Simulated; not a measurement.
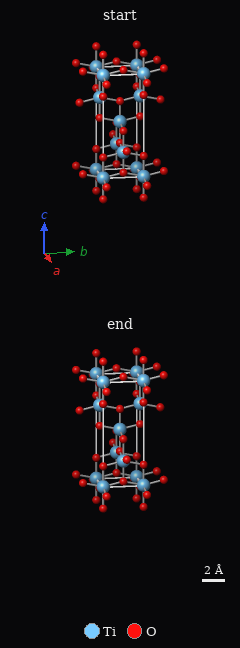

The structure of crystalline TiO₂ (set up in Imma) before (top) and after (bottom) a relaxation, at one scale.

Style: ball-and-stick. Shown: the cell of the calculation, slightly off an axis.

Case: uniaxial strain along a of -4.5 %; b, c and atoms relaxed.

These are results of DFT PBE+U, scalar-relativistic, plane waves, PAW, not measurements. Set-up: plane-wave cutoff 420 eV; k-point mesh 6 × 6 × 4; occupations gaussian; smearing width 0.02 eV; U Ti 4.0 eV; no spin polarisation; cell relaxed at fixed a, angles; force threshold 0.008 eV/Å; at most 40 steps.

**Describe what moved and what it gained.**

The run was cut off at its time limit before it had confirmed the relaxation, so the last structure need not be the relaxed one. The largest moves relative to the cell, 0.018 Å, are those of Ti atoms. Largest moves by element: Ti 0.018 Å, O 0.014 Å. Cell: a unchanged at 3.646 Å, b 3.861 → 3.850 Å (−0.3 %), c 9.885 → 10.070 Å (+1.9 %). Volume +1.6 %. Among the contacts that change: Ti–Ti 3.126 → 3.195 Å, O–Ti 2.048 → 2.096 Å, O–Ti 1.888 → 1.898 Å, O–Ti 1.978 → 1.973 Å. Bond angles that change, for instance: Ti–O–Ti 149.8° → 147.7°, O–Ti–O 149.8° → 147.7°. The space group stays Imma (No. 74). The energy falls by 4.1 meV per atom in 6 accepted moves (7 points after the start). The largest force component goes from 0.51 to 0.00017 eV/Å. The pressure goes from 6.56 to 3.59 GPa. At 1 point the geometry stayed and the basis and grid were re-selected for the new cell (energy shift of 0.8 meV per atom at most each time).

Cost: a run of the PBE+U cell relaxation behind this (12 atoms in its input) was stopped at its time limit after 3.4 min of wall time on one thread of Arm Neoverse V2, with a peak memory of 0.83 GiB. The command was `dft run input.yaml --threads 1 --pin off --max-ram 2560MiB --backend cpu --events-out ev --progress --plain --runs-dir out`. The host was shared, and the program was a development build.
